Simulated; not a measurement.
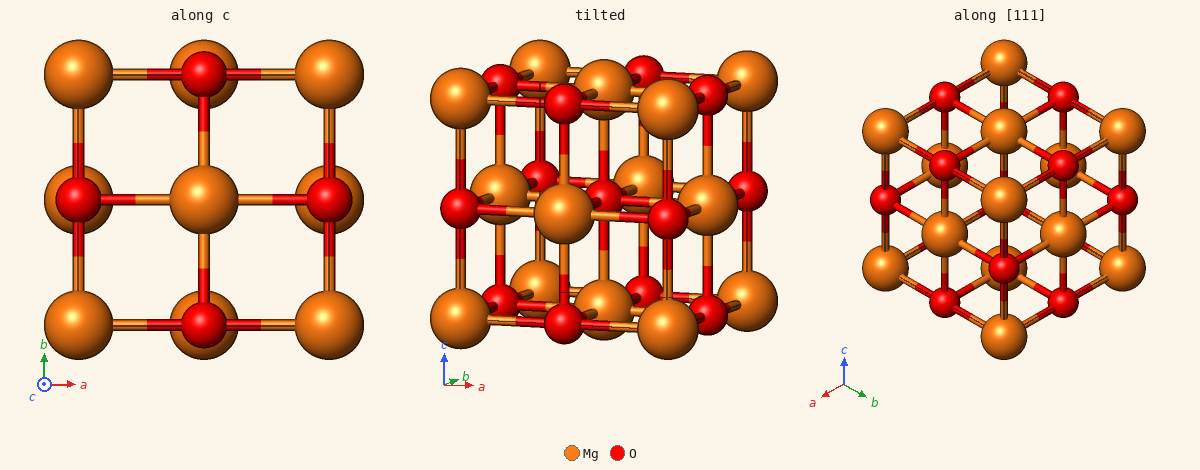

Figure: ball-and-stick view along the c axis, slightly off an axis and along [111]. The conventional unit cell is outlined; an atom on or near a face, edge or corner is repeated at each equivalent position.

The bonds drawn are Mg–O up to 2.65 Å (cut-off distances).

Question: What ratio of elements does the structure have?

Answer: MgO. The cell holds 4 Mg, 4 O, counting shared atoms by their share.

Question: Which Bravais lattice does it have?

Answer: Face-centred cubic.

Question: To which atoms is each O bonded?

Answer: Six Mg in an octahedral arrangement.

Question: Is the bonded network molecular, chain-like, layered or three-dimensional?

Answer: The bonds build a three-dimensional framework.

The initial geometry was a measured structure from the Crystallography Open Database. The cell was then strained or its atoms displaced on purpose. The atoms were relaxed in a fixed cell with DFT PBEsol, scalar-relativistic, plane waves, PAW.

Timing: the PBEsol relaxation behind this (4 atoms in its input) took 16 s of wall time on 2 threads of Arm Neoverse V1, with a peak memory of 0.39 GiB. The host was shared with other jobs. The program was a development build.
